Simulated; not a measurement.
System: Mg.

The calculation's input:

```
crystal:
  lattice:
    - [0.0, 2.1996850758, 2.1996850758]
    - [2.2445701958, -0.04488512, 2.2445701958]
    - [2.1996850758, 2.1996850758, 0.0]
  atoms:
    - { symbol: Mg, position: [0.0, 0.0, 0.0] }
basis:
  ecutwfc: 420
kpoints:
  mp_grid: { grid: [15, 14, 15] }
hamiltonian:
  xc: pbe
scf:
  occupations: { method: gaussian, width: 0.1 }
output:
  forces: true
  stress: true
  eigenvalues: true
  write_density: true
  write_potential: true
  elf: true
  volumetric_format: npy
```

Launched as:

```sh
dft run input.yaml --threads 1 --pin off --max-ram 1331MiB --backend cpu --events-out ev --progress --plain --runs-dir out
```

Below, planes, directions and counts refer to the conventional cell (a = 3.11 Å, b = 3.11 Å, c = 7.85 Å, α = 90.00°, β = 90.00°, γ = 120.00°).

Space group R-3m; a structure from a database of computed crystals, not necessarily the ambient phase; changed on purpose from its base cell (strained and moved within a subgroup); computed pressure about 2 GPa in this cell.

Level of theory: DFT PBE, scalar-relativistic, plane waves, PAW.

What will maps of the valence pseudo-density and electron localisation function show?

Answer. Mg–Mg (3.11 Å): ρ is about 0.11 e/Å³ halfway; the ELF reaches about 0.60 near the midpoint.
Mg–Mg (3.17 Å): ρ at the midpoint is about 0.1 e/Å³; the ELF reaches about 0.55 near the midpoint.

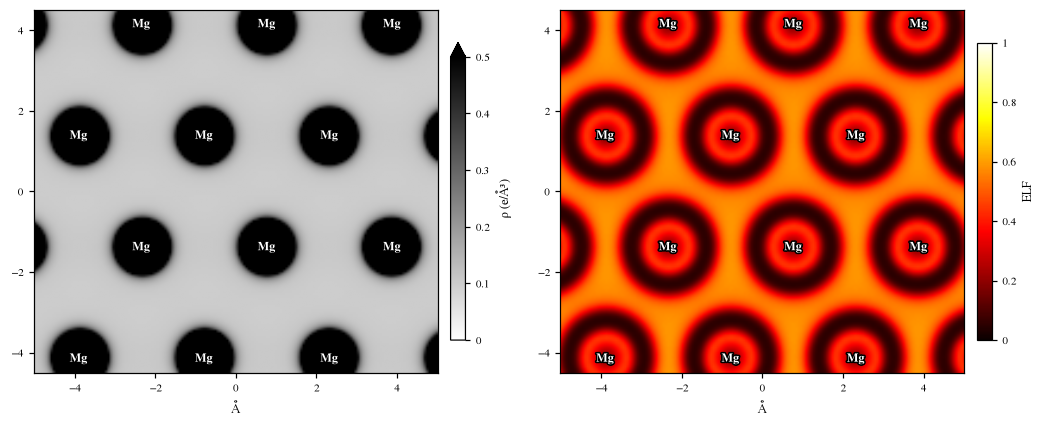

Computed valence pseudo-density and electron localisation function on the (101) plane of the conventional cell, in this order. 

Core electrons are frozen (PAW), and the valence fields are smoothed inside the atomic spheres.

Timing: the PBE single point behind this took 24 s (wall time) on one thread (processor not recorded). The program was a development build.
